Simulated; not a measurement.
PtSe2: several calculations on one system

### Relaxation

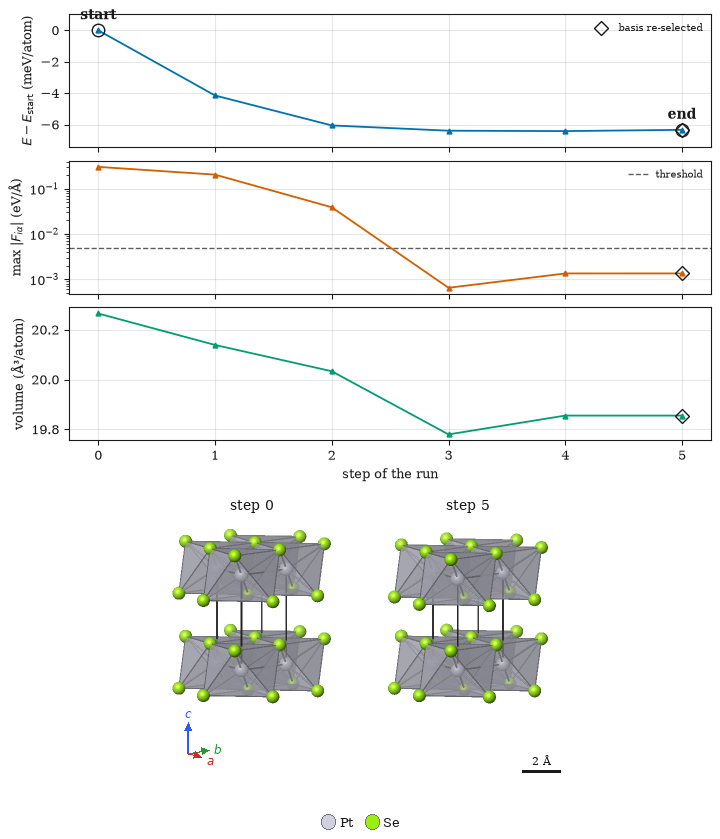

First and last geometry of a relaxation of a crystal of PtSe2 (set up in P-3m1), with the history of the run. A polyhedral model of the cell of the calculation, seen slightly off an axis.

Method: DFT PBEsol, scalar-relativistic, plane waves, PAW. Set-up: plane-wave cutoff 420 eV; k-point mesh 12 × 12 × 8; occupations gaussian; smearing width 0.1 eV; no spin polarisation; cell and atoms relaxed; force threshold 0.005 eV/Å; at most 80 steps.

What do the curves and the structures tell?

Answer. It converged. The largest moves relative to the cell, 0.052 Å, are those of Se atoms. Pt stays in place. The volume changes by −2.0 %, with a = b 3.724 → 3.761 Å (+1.0 %), c 5.062 → 4.863 Å (−3.9 %). Near-neighbour distances that change, for instance: Pt–Se 2.495 → 2.514 Å. The space group stays P-3m1 (No. 164). After 4 accepted moves (5 points after the start) the energy has fallen by 6.3 meV per atom. The largest force component goes from 0.3 to 0.0014 eV/Å. The pressure goes from 2.13 to −0.02 GPa. The SCF was repeated once at an unchanged geometry on a basis and grid sized afresh for the cell, which shifted the energy by 0.1 meV per atom at most.

Limits of the set-up: without a dispersion correction the spacing of layers or molecules that only dispersion holds together is unreliable.

### Relaxation

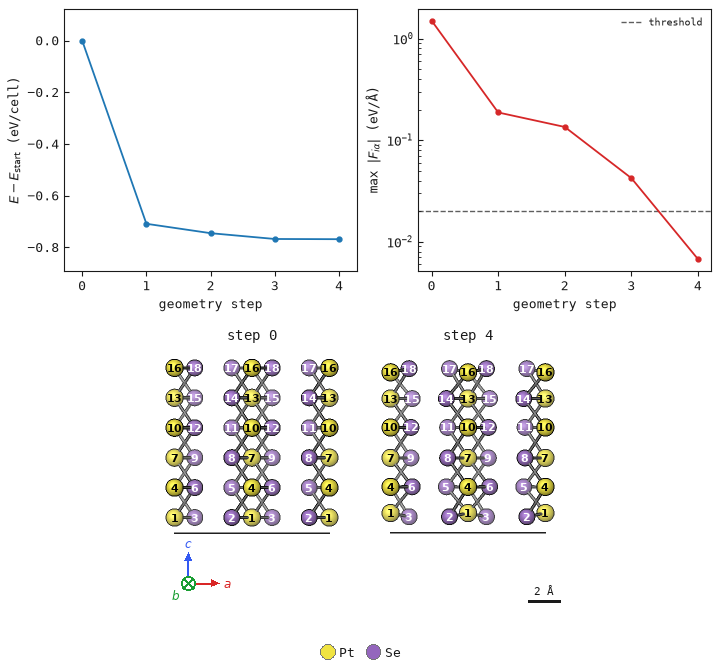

First and last geometry of a relaxation of a slab of composition PtSe2 (cut from the P-3m1 phase), with the history of the run. Style: ball-and-stick. Shown: the 2 × 1 repeat of the cell, outlined in the plane, without the vacuum, along the b axis.

Case: (1 1 0) slab, atoms relaxed. The slab is the (1 1 0) face of PtSe2.

Level of theory: DFT PBEsol, scalar-relativistic, plane waves, PAW. Settings: plane-wave cutoff 420 eV; k-point mesh 7 × 6 × 1; occupations gaussian; smearing width 0.1 eV; no spin polarisation; dipole correction; atoms relaxed in a fixed cell; force threshold 0.02 eV/Å; at most 60 steps.

Read the history and describe the run.

Answer. It converged. The largest moves relative to the structure's centre, 0.28 Å, are those of Pt1 and Pt16. Pt16 goes along the normal (−c). Largest moves by element: Pt 0.28 Å, Se 0.15 Å. The lattice vectors keep their values. Near-neighbour distances that change, for instance: Pt16–Se17 2.514 → 2.394 Å, Pt1–Se5 2.514 → 2.441 Å, Pt7–Se11 2.514 → 2.567 Å, Pt10–Se14 2.514 → 2.555 Å. Bond angles that change, for instance: Se5–Pt1–Se6 83.2° → 95.0°, Se2–Pt1–Se3 180.0° → 168.9°, Pt10–Se14–Pt16 96.8° → 87.8°. Over 4 geometry steps the energy falls by 0.769 eV per cell of the calculation. Largest force component: 1.5 eV/Å at the start, 0.0067 eV/Å at the end. The run took 23 min on 2 threads of Arm Neoverse V2, with other jobs on the host, peak memory 3.1 GiB.

```csv
step,"E − E(0), meV/atom","largest force component, eV/Å"
0,0.00,1.5009
1,-39.39,0.1873
2,-41.41,0.1348
3,-42.66,0.0422
4,-42.70,0.0067
```

### A change

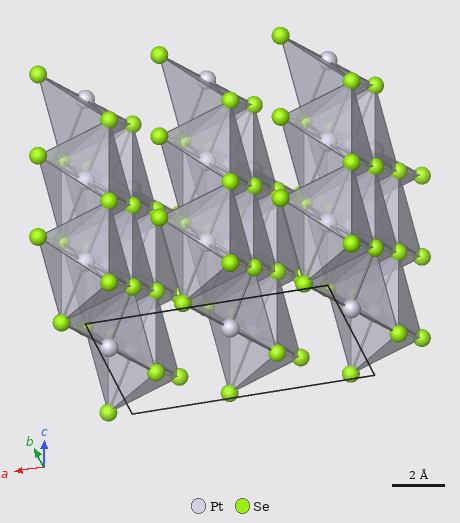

The starting point is a (1 1 0) slab of PtSe2 as cut from the relaxed bulk. A polyhedral model of the 2 × 1 repeat of the cell, outlined in the plane, without the vacuum, seen from a free direction.

Computed with DFT PBEsol, scalar-relativistic, plane waves, PAW. Set-up: plane-wave cutoff 420 eV; occupations gaussian; smearing width 0.1 eV; no spin polarisation. The k-mesh is chosen for each cell (7×6×18, 7×6×1).

The variant: The atoms of the slab are relaxed at the bulk's in-plane cell.

### Predict the response.

The surface energy (mean of the two faces) falls from 1.32 to 1.13 J/m². The top spacing, between the PtSe2 and PtSe2 planes, goes from 1.88 to 1.80 Å (−4.2 %), the bottom one (PtSe2 to PtSe2) from 1.88 to 1.80 Å (−4.2 %). The top plane rumples by 0.23 Å. The lattice vectors keep their values. The largest moves relative to the structure's centre, 0.28 Å, are those of Pt atoms. Largest moves by element: Pt 0.28 Å, Se 0.15 Å. Near-neighbour distances before and after: Pt–Se 2.514 → 2.394 to 2.567 Å.

The changed structure in the same view:

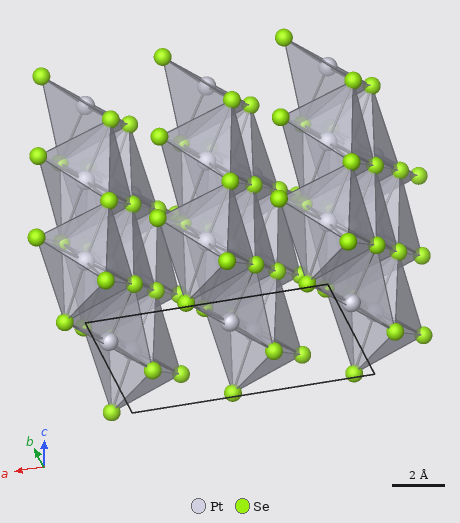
